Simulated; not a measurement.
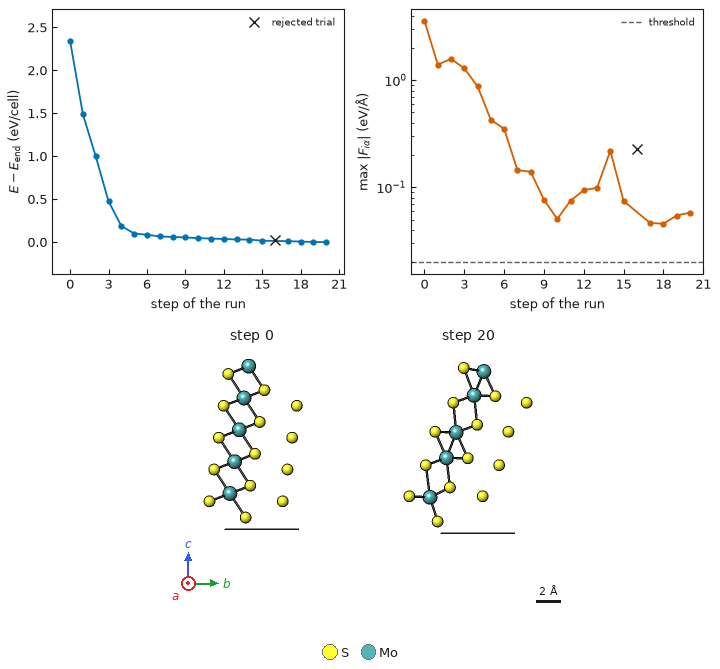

First and last geometry of a relaxation of a slab of composition MoS₂ (cut from the R-3m phase), with the history of the run. Style: ball-and-stick. Shown: the 3 × 1 repeat of the cell, outlined in the plane, without the vacuum, along the a axis.

Case: (1 0 1) slab, atoms relaxed. The slab is the (1 0 1) face of MoS2.

Method: DFT PBEsol, scalar-relativistic, plane waves, PAW.

The input:
```yaml
crystal:
  lattice:
    - [3.1204068994, 0.0, 0.0]
    - [-1.5602034497, 6.1523258013, 0.0]
    - [0.0, 0.0, 27.7094872525]
  atoms:
    - { symbol: S, position: [0.639433734, 0.2788674681, 0.2706654198] }
    - { symbol: S, position: [0.8927216588, 0.7854433177, 0.319742744] }
    - { symbol: Mo, position: [0.5321553929, 0.0643107858, 0.3434408039] }
    - { symbol: S, position: [0.1715891269, 0.3431782539, 0.3671388639] }
    - { symbol: S, position: [0.4248770517, 0.8497541035, 0.416216188] }
    - { symbol: Mo, position: [0.0643107858, 0.1286215716, 0.439914248] }
    - { symbol: S, position: [0.7037445198, 0.4074890396, 0.4636123079] }
    - { symbol: S, position: [0.9570324446, 0.9140648893, 0.5126896321] }
    - { symbol: Mo, position: [0.5964661787, 0.1929323573, 0.5363876921] }
    - { symbol: S, position: [0.2358999127, 0.4717998254, 0.560085752] }
    - { symbol: S, position: [0.4891878375, 0.978375675, 0.6091630762] }
    - { symbol: Mo, position: [0.1286215716, 0.2572431431, 0.6328611361] }
    - { symbol: S, position: [0.7680553056, 0.5361106112, 0.6565591961] }
    - { symbol: S, position: [0.0213432304, 0.0426864608, 0.7056365202] }
    - { symbol: Mo, position: [0.6607769644, 0.3215539289, 0.7293345802] }
basis:
  ecutwfc: 420
kpoints:
  mp_grid: { grid: [11, 6, 1] }
hamiltonian:
  xc: pbesol
scf:
  occupations: { method: gaussian, width: 0.1 }
output:
  forces: true
  eigenvalues: true
  write_density: true
  write_potential: true
  elf: true
  volumetric_format: npy
relax:
  adjacent_minimum: "off"
  f_tol: 0.02
  max_steps: 60
efield:
  axis: 3
  dipole_correction: true
  ramp_width: 0.04
```

Command:
```bash
dft run input.yaml --threads 2 --pin off --max-ram 5120MiB --backend cpu --events-out ev --progress --plain --runs-dir out
```

> Did the run converge, and what did it change?

The run was cut off at its time limit before the relaxation converged, so the last structure is only a point on the way. After 19 accepted moves (20 points after the start) the energy has fallen by 2.343 eV per cell of the calculation. The largest force component goes from 3.6 to 0.058 eV/Å. The line search rejected the trial step at point 16 of the run, counted from 0. S1 moves most relative to the structure's centre: 2.04 Å at 81° to the normal (−c side). By element the largest moves are S 2.04 Å, Mo 1.67 Å. The cell doesn't change. Some distances before and after: Mo12–Mo15 3.120 → 2.665 Å, Mo6–Mo9 3.120 → 2.770 Å, Mo3–S5 2.410 → 2.725 Å, S1–Mo3 2.410 → 2.127 Å. Among the angles between lasting bonds that change: Mo3–S4–Mo6 80.7° → 105.0°, S4–Mo3–S5 99.3° → 75.5°, S4–Mo3–S5 99.3° → 75.5°. The run took 47 min on 2 threads of Arm Neoverse V2 (shared host), peak memory 1.6 GiB.

```
step  E − E(0), meV/atom  largest force component, eV/Å      note
   0                0.00                         3.5806          
   1              -56.97                         1.4003          
   2              -89.58                         1.5802          
   3             -124.50                         1.2892          
   4             -143.69                         0.8745          
   5             -149.55                         0.4261          
   6             -150.46                         0.3517          
   7             -151.83                         0.1449          
   8             -152.20                         0.1396          
   9             -152.57                         0.0766          
  10             -153.11                         0.0507          
  11             -153.45                         0.0751          
  12             -153.77                         0.0942          
  13             -154.14                         0.0991          
  14             -154.27                         0.2198          
  15             -155.07                         0.0745          
  16             -154.64                         0.2278  rejected
  17             -155.49                         0.0465          
  18             -155.76                         0.0458          
  19             -156.08                         0.0546          
  20             -156.21                         0.0582
```
